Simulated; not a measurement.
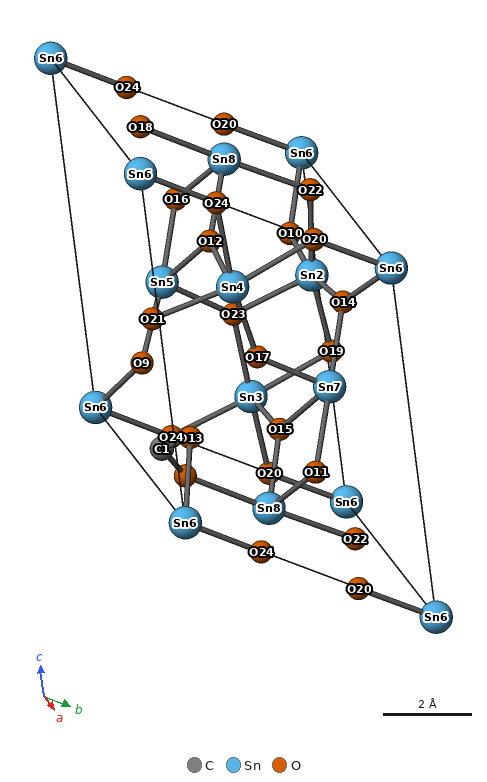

Figure 1. The input geometry of run A (ball-and-stick view of the cell of the calculation, seen at an oblique angle; atoms are numbered from 1 in the order of the input). An atom can appear more than once, as a periodic image.

**Two runs on Sn7CO16**

System: Sn7CO16 (defect cell, 24 atoms in the cell, total charge −1).
Method of run A: DFT PBE, scalar-relativistic, plane waves, PAW, spin-polarised.

The structure derives from a Materials Project entry. Text and figures count atoms from 1; the logs count them from 0 in places.

Input file, run A:
```yaml
crystal:
  lattice:
    - [4.827190347, -4.827190347, 0.0]
    - [-4.827190347, -4.827190347, 0.0]
    - [0.0, 4.827190347, -6.4763044993]
  atoms:
    - { symbol: C, position: [0.6394335356, 0.0559467915, 0.1080412245], spin: 0.143 }
    - { symbol: Sn, position: [0.3554238375, 0.8663951951, 0.7305266449] }
    - { symbol: Sn, position: [0.1193873225, 0.6201370406, 0.2379663006] }
    - { symbol: Sn, position: [0.8695664693, 0.3670345417, 0.7317021001] }
    - { symbol: Sn, position: [0.2742497364, 0.260936431, 0.5196167793] }
    - { symbol: Sn, position: [-0.000265651, 1.0010524452, -0.0002108744] }
    - { symbol: Sn, position: [0.7500220086, 0.7569467872, 0.5114883914] }
    - { symbol: Sn, position: [0.5166815423, 0.5109263117, 0.0195566373] }
    - { symbol: O, position: [0.2814046891, 0.1310490248, 0.2553163812], spin: 0.143 }
    - { symbol: O, position: [0.0794376127, 0.8827493171, 0.7629237305] }
    - { symbol: O, position: [0.8235192047, 0.6294147814, 0.2564117687] }
    - { symbol: O, position: [0.5780594571, 0.3869004332, 0.7714936881] }
    - { symbol: O, position: [0.8414611868, 0.1171368991, 0.2230106194], spin: 0.143 }
    - { symbol: O, position: [0.6719822613, 0.8823549863, 0.7623998622] }
    - { symbol: O, position: [0.4288448349, 0.6248519193, 0.2474991018] }
    - { symbol: O, position: [0.2017203752, 0.3844383013, 0.7668015071] }
    - { symbol: O, position: [0.7504035964, 0.4696624585, 0.5194267598], spin: 0.143 }
    - { symbol: O, position: [0.525413487, 0.1751166355, 0.0246488213], spin: 0.143 }
    - { symbol: O, position: [0.2379807439, 0.9442416465, 0.4947398202] }
    - { symbol: O, position: [-0.0070995924, 0.6934069095, -0.0037014045] }
    - { symbol: O, position: [0.7480943781, 0.0517431349, 0.5145317411], spin: 0.143 }
    - { symbol: O, position: [0.5276138831, 0.8518855061, 0.0280498282], spin: 0.143 }
    - { symbol: O, position: [0.2379569802, 0.5527623005, 0.4947563382] }
    - { symbol: O, position: [-0.0072069481, 0.3052035819, -0.0036683336] }
  host:
    lattice:
      - [4.827190347, 0.0, 0.0]
      - [0.0, 4.827190347, 0.0]
      - [0.0, 0.0, 3.2381522497]
    atoms:
      - { symbol: Sn, position: [0.5, 0.5, 0.5] }
      - { symbol: Sn, position: [0.0, 0.0, 0.0] }
      - { symbol: O, position: [0.1934234766, 0.8065765234, 0.5] }
      - { symbol: O, position: [0.8065765234, 0.1934234766, 0.5] }
      - { symbol: O, position: [0.3065765234, 0.3065765234, 0.0] }
      - { symbol: O, position: [0.6934234766, 0.6934234766, 0.0] }
total_charge: -1
basis:
  ecutwfc: 420
  xc_grid: 2
kpoints:
  mp_grid: { grid: [3, 3, 3], shift: [0.0, 0.0, 0.0] }
hamiltonian:
  xc: pbe
scf:
  occupations: { method: gaussian, width: 0.01 }
output:
  forces: true
  stress: false
  eigenvalues: true
  populations: true
  charged_corrections:
    defect_position: [0.625, 0.125, 0.25]
    epsilon: [[14.0248, 0.0, 0.0], [0.0, 14.0248, 0.0], [0.0, 0.0, 10.8937]]
  write_density: true
  write_potential: true
  elf: true
  volumetric_format: npy
magnetization:
  spin_polarized: true
relax:
  adjacent_minimum: "off"
  f_tol: 0.025
  max_steps: 45
```

Launched with:
```bash
dft run input.yaml --threads 4 --pin off --max-ram 10240MiB --backend cpu --events-out ev --progress --plain --runs-dir out
```

Hardware: 4 threads of Intel Xeon (Granite Rapids), 32 GiB of memory available, shared host.

Output, shortened to warnings, some set-up lines, iterations and results (run A):
```
WARN: the starting moments were not kept: the SCF closed with an absolute magnetisation of 1.7e-3 μB, where they sum to 1.001 μB in size (7 sites). That is at most 0.1 of that sum. Measured as dr2_m measures the in/out step, that magnetisation stands 1.4e-7 eV from none, at or under the dr2_threshold of 1.6e-5 eV: it is no larger than a step whose dr2_m would equal this threshold. The system may …
Basis set: ecut = 420 eV, 5921 PW (Γ), exchange–correlation on 96×96×108 points (8 copies of the dense FFT grid, shifted against one another)
Symmetry: 1 space group operations
k-points: 14 of 27 (time reversal used)
Initial density: superposition of atomic densities (chi_scale 0.1, normalization cell, long waves kept (reshape's long-wave potential 0.28 eV rms))
[...]
SCF iter   1: F=—  HF=-51488.153651 eV  |F-HF|=—  |Δ(HF+E_count)|=         —  Δρ=4.14e-2 (↑3.96e-2 ↓4.14e-2)  dr2=1.83e1  dr2_m=9.07e-2  M=0.111 μB ∫|m|=0.209 μB  β_m=0.30  …
SCF iter   2: F=—  HF=-51485.022796 eV  |F-HF|=—  |Δ(HF+E_count)|=    3.13e0  Δρ=2.60e-2 (↑2.53e-2 ↓2.60e-2)  dr2=6.21e0  dr2_m=4.91e-2  M=0.111 μB ∫|m|=0.181 μB  β_m=0.30  …
SCF iter   3: F=—  HF=-51483.818762 eV  |F-HF|=—  |Δ(HF+E_count)|=    1.20e0  Δρ=1.32e-2 (↑1.32e-2 ↓1.28e-2)  dr2=1.00e0  dr2_m=2.68e-2  M=0.111 μB ∫|m|=0.163 μB  β_m=0.30  …
SCF iter   4: F=—  HF=-51483.651450 eV  |F-HF|=—  |Δ(HF+E_count)|=   1.67e-1  Δρ=3.58e-3 (↑3.09e-3 ↓3.58e-3)  dr2=6.78e-2  dr2_m=1.46e-2  M=0.110 μB ∫|m|=0.149 μB  β_m=0.30  …
SCF iter   5: F=—  HF=-51483.657518 eV  |F-HF|=—  |Δ(HF+E_count)|=   6.07e-3  Δρ=2.45e-3 (↑2.29e-3 ↓2.45e-3)  dr2=2.10e-2  dr2_m=8.06e-3  M=0.108 μB ∫|m|=0.138 μB  β_m=0.30  …
[... 55 lines ...]
relax step   6: F+E_penalty+E_count = -51483.74343148 eV  Δ(F+E_penalty+E_count) = -1.171e-4 eV  max|allowed force component| = 4.321e-3 eV/Å  Δτ_max = 0.0023 Å  (5 SCF …
SCF iter   1: F=—  HF=-51483.743432 eV  |F-HF|=—  |Δ(HF+E_count)|=         —  Δρ=3.72e-6 (↑3.69e-6 ↓3.72e-6)  dr2=1.62e-7  dr2_m=1.14e-10  M=0.000 μB ∫|m|=0.000 μB  β_m=0.30  …
SCF iter   2: F=-51483.743432 eV  HF=-51483.743432 eV  |F-HF|=7.41e-9  |Δ(HF+E_count)|=   1.34e-8  Δρ=1.74e-6 (↑1.73e-6 ↓1.74e-6)  dr2=4.47e-8  dr2_m=6.62e-11  M=0.000 μB …
SCF 7 converged in 2 iterations: F = -51483.743432 eV  dr2 = 4.47e-8
relax step   7: F+E_penalty+E_count = -51483.74343155 eV  Δ(F+E_penalty+E_count) = -7.013e-8 eV  max|allowed force component| = 4.290e-3 eV/Å  Δτ_max = 0.0000 Å  (2 SCF …
SCF converged after 2 iterations
Magnetization: 0.0001 μB (99.5000 up, 99.5000 down)
Absolute magnetization: 0.0001 μB (∫|ρ↑−ρ↓|, with the PAW one-centre terms)
Spin contamination: 0.0000 ħ² per cell (⟨S²⟩ above its minimum at these occupations)
Per-site moments (μB) at R_I (Å): [(1.2519307901926391e-6, 0.5185179413081471), (2.252316707656375e-6, 0.829829618513184), (1.7799019648753268e-6, 0.8474249646206516), (8.47185918115862e-7, 0.8200516890257431), (1.7335376815900393e-6, 0.8090777679824447), (1.1763531274815139e-6, …
Free energy (F): -51483.743432 eV
Harris-Foulkes:  -51483.743432 eV  (|F-HF|=7.41e-9)
Internal energy: -51483.742637 eV  (E = F + TS)
E sigma→0 (E₀):  -51483.743034 eV
Entropy (-TS):   -0.000794 eV (-0.033 meV/atom)
Fermi energy:    10.319494 eV
--- Per-component energies (eV) ---
  E_band       = -722.548518
  E_kinetic    = 4232.350706
  E_local      = -12069.306669  (includes V_loc(G=0)·N_el)
  E_nonlocal   = 591.655891
  E_hartree    = 5962.739892
  E_xc         = -3895.391025
  E_vxc        = -2229.661947  (∫ρ·V_xc dr)
  E_paw        = -31654.064103  (= ΣΔE_a)
  E_vpaw       = -3173.107120  (= ΣTr[D̂ρ^β])
  E_aug_tail   = 0.039226  (compensation charges beyond the density's cutoff)
  E_ewald      = -14651.766557
  E_smearing   = -0.000794  (= −TS)
  E_closure    = 0.000000  (closes the sum)
  E_deformation_potential = -15.877335  (in the stress; not in F)
  Σ components = -51483.743432   (vs F -51483.743432, Δ=0.00e0)
--- Forces (eV/Å), atoms counted from 1 ---
  atom   1  C     -0.00078093     0.00319647     0.00074059
  atom   2  Sn    -0.00075310     0.00227864     0.00142242
  atom   3  Sn     0.00101805    -0.00072077    -0.00093933
  atom   4  Sn     0.00157511    -0.00070855    -0.00269937
  atom   5  Sn    -0.00068956     0.00040833     0.00158788
  atom   6  Sn     0.00413198    -0.00346235    -0.00428844
[...]
```

Run B used a changed input.

The two runs side by side:

| quantity | run A | run B |
| --- | --- | --- |
| outcome | converged | converged |
| free energy per atom (eV) | −2145.1560 | −2145.8987 |
| gap on the mesh (eV) | 0.00 | 0.22 |
| net moment of the cell (μB) | 0.00 | 1.00 |
| absolute moment of the cell (μB) | 0.00 | 1.10 |
| largest force (eV/Å) | 0.007 | 0.012 |
| SCF iterations | 51 | 296 |
| irreducible k-points | 14 | 14 |
| wall time (shared host) | 2.8 min | 12 min |

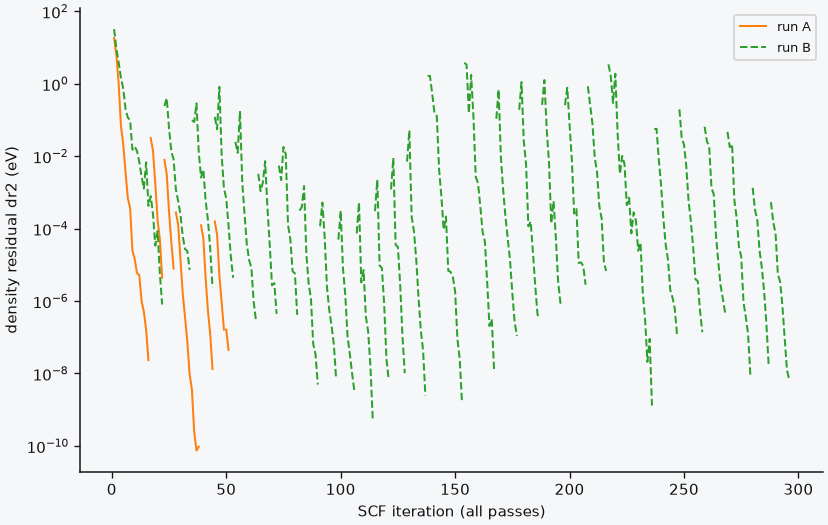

Figure 2. Convergence of the two runs: density residual dr2 against the SCF iteration. A break in a curve parts two SCF passes. Run A takes 51 iterations in all, and run B takes 296.

What was changed in the input?

The change (lines with − go, lines with + come):
```diff
-total_charge: -1
+total_charge: 1
```

The total energies belong to different systems, so their difference says nothing on which is more stable or more accurate. A gap of 0.22 eV opens on the mesh, where run A has none. The net moment of the cell goes from 0.00 to 1.00 μB. A charged cell is computed with a uniform neutralising background, so its energy and pressure depend on the cell and aren't those of a real crystal. The SCF takes 296 iterations over all geometry steps against 51. On the same kind of shared host run B took about 4.1 times as long.

Output, shortened to warnings, some set-up lines, iterations and results (run B):
```
Basis set: ecut = 420 eV, 5921 PW (Γ), exchange–correlation on 96×96×108 points (8 copies of the dense FFT grid, shifted against one another)
Symmetry: 1 space group operations
k-points: 14 of 27 (time reversal used)
Initial density: superposition of atomic densities (chi_scale 0.1, normalization cell, long waves kept (reshape's long-wave potential 0.28 eV rms))
[...]
SCF iter   1: F=—  HF=-51509.562938 eV  |F-HF|=—  |Δ(HF+E_count)|=         —  Δρ=5.43e-2 (↑4.92e-2 ↓5.43e-2)  dr2=3.22e1  dr2_m=4.39e-1  M=1.000 μB ∫|m|=1.112 μB  β_m=0.30  …
SCF iter   2: F=—  HF=-51503.827732 eV  |F-HF|=—  |Δ(HF+E_count)|=    5.74e0  Δρ=3.64e-2 (↑3.02e-2 ↓3.64e-2)  dr2=9.25e0  dr2_m=2.30e-1  M=0.689 μB ∫|m|=0.796 μB  β_m=0.30  …
SCF iter   3: F=—  HF=-51502.410075 eV  |F-HF|=—  |Δ(HF+E_count)|=    1.42e0  Δρ=2.11e-2 (↑2.10e-2 ↓2.11e-2)  dr2=3.87e0  dr2_m=6.90e-2  M=0.926 μB ∫|m|=0.988 μB  β_m=0.30  …
SCF iter   4: F=—  HF=-51501.526500 eV  |F-HF|=—  |Δ(HF+E_count)|=   8.84e-1  Δρ=1.65e-2 (↑1.04e-2 ↓1.65e-2)  dr2=1.44e0  dr2_m=1.63e-1  M=0.926 μB ∫|m|=1.009 μB  β_m=0.30  …
SCF iter   5: F=—  HF=-51501.393232 eV  |F-HF|=—  |Δ(HF+E_count)|=   1.33e-1  Δρ=1.18e-2 (↑6.61e-3 ↓1.18e-2)  dr2=7.22e-1  dr2_m=9.73e-2  M=0.926 μB ∫|m|=1.003 μB  β_m=0.30  …
[... 342 lines ...]
SCF iter   7: F=-51501.567726 eV  HF=-51501.567726 eV  |F-HF|=2.56e-8  |Δ(HF+E_count)|=   4.64e-8  Δρ=4.82e-6 (↑2.00e-6 ↓4.82e-6)  dr2=9.08e-8  dr2_m=1.91e-8  M=1.000 μB …
SCF iter   8: F=-51501.567726 eV  HF=-51501.567726 eV  |F-HF|=3.03e-9  |Δ(HF+E_count)|=   1.89e-8  Δρ=1.87e-6 (↑8.25e-7 ↓1.87e-6)  dr2=1.22e-8  dr2_m=2.63e-9  M=1.000 μB …
SCF iter   9: F=-51501.567726 eV  HF=-51501.567726 eV  |F-HF|=5.11e-9  |Δ(HF+E_count)|=   4.38e-9  Δρ=1.01e-6 (↑7.72e-7 ↓1.01e-6)  dr2=6.62e-9  dr2_m=4.06e-10  M=1.000 μB …
SCF 28 converged in 9 iterations: F = -51501.567726 eV  dr2 = 6.62e-9
relax step  28: F+E_penalty+E_count = -51501.56772612 eV  Δ(F+E_penalty+E_count) = -1.460e-4 eV  max|allowed force component| = 9.450e-3 eV/Å  Δτ_max = 0.0052 Å  (9 SCF …
SCF converged after 9 iterations
Magnetization: 1.0000 μB (99.0000 up, 98.0000 down)
Absolute magnetization: 1.1007 μB (∫|ρ↑−ρ↓|, with the PAW one-centre terms)
Spin contamination: 0.0043 ħ² per cell (⟨S²⟩ above its minimum at these occupations)
Per-site moments (μB) at R_I (Å): [(-0.00017872796520244748, 0.5144307656582086), (-0.0003102676053764128, 0.8312546969298966), (-0.00016806517441731884, 0.8488699513829856), (-0.00137219809983036, 0.8154124613224101), (-3.447516312745756e-5, 0.8036695667863775), (-0.0003475682354023371, …
Free energy (F): -51501.567726 eV
Harris-Foulkes:  -51501.567726 eV  (|F-HF|=5.11e-9)
Internal energy: -51501.567726 eV  (E = F + TS)
E sigma→0 (E₀):  -51501.567726 eV
Fermi energy:    7.936518 eV
--- Per-component energies (eV) ---
  E_band       = -756.628703
  E_kinetic    = 4194.856101
  E_local      = -12177.051282  (includes V_loc(G=0)·N_el)
  E_nonlocal   = 590.749356
  E_hartree    = 6007.878797
  E_xc         = -3869.075011
  E_vxc        = -2196.191642  (∫ρ·V_xc dr)
  E_paw        = -31660.230630  (= ΣΔE_a)
  E_vpaw       = -3184.788353  (= ΣTr[D̂ρ^β])
  E_aug_tail   = 0.039028  (compensation charges beyond the density's cutoff)
  E_ewald      = -14588.734085
  E_smearing   = -0.000000  (= −TS)
  E_closure    = 0.000000  (closes the sum)
  E_deformation_potential = 15.877335  (in the stress; not in F)
  Σ components = -51501.567726   (vs F -51501.567726, Δ=0.00e0)
--- Forces (eV/Å), atoms counted from 1 ---
  atom   1  C     -0.00661772    -0.00620271    -0.00474695
  atom   2  Sn    -0.00114470     0.00018956     0.00232980
  atom   3  Sn     0.00025806     0.00212649    -0.00507738
  atom   4  Sn     0.00391952     0.00386473    -0.00316699
  atom   5  Sn     0.00035593     0.00216879     0.00508929
  atom   6  Sn     0.00266032    -0.00124309    -0.00495530
  atom   7  Sn    -0.00442664    -0.00576863     0.00945020
[...]
```

For both runs: The cell is charged and computed with a neutralising background, so its energy and pressure depend on the cell and aren't those of a real crystal. For run A: Warnings: starting moments were lost or changed.
